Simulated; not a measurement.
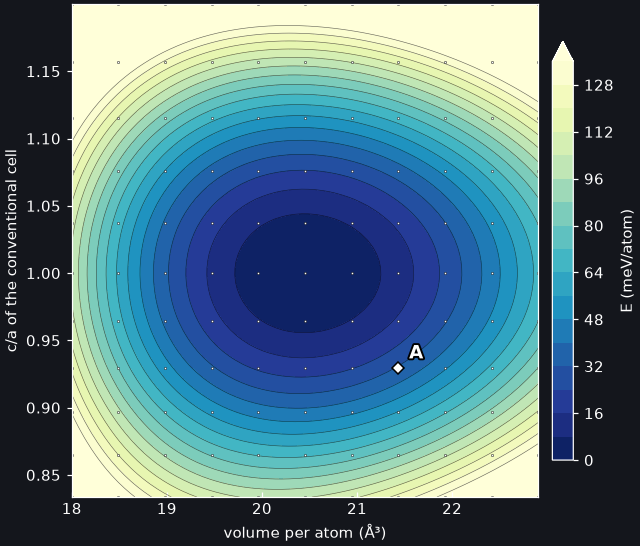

Si (Fd-3m, No. 227; 2 atoms in the cell). The energy is mapped over volume and the cell's shape. The first coordinate is: volume per atom; the second: c/a of the conventional cell. Nothing is relaxed (symmetry fixes all fractional coordinates). Grid: 11 × 11 points. Points are written as (first, second). Energies: meV/atom, counted from the lowest grid point. The band gap closes in part of the range. All numbers below come from an electronic-structure code, DFT PBE, scalar-relativistic, plane waves, PAW. Settings: cutoff 420 eV, k-mesh 10×10×10, gaussian smearing 0.05 eV, no spin polarisation.

The picture shows filled contours, dots at the grid points, one colour for all values above the top of the scale, the point A. Between grid points the surface is interpolated.

Is A at rest? If not, where is it pushed?

Answer. A, at (21.43 Å³, 0.930), is not a stationary point. The computed force is 24 meV/atom for each Å³ towards smaller values of volume per atom and 580 meV/atom for each unit towards larger values of c/a of the conventional cell.

PAW datasets: the set soft_1.

Timing: the run behind this (2 atoms in its input) took 96 s on one thread of AMD EPYC 9R45 (Zen 5). Launch command: `dft run input.yaml --threads 1 --pin off --max-ram 2048MiB --backend cpu --events-out ev --progress --plain --runs-dir out`. The host was shared, and the program was a development build.
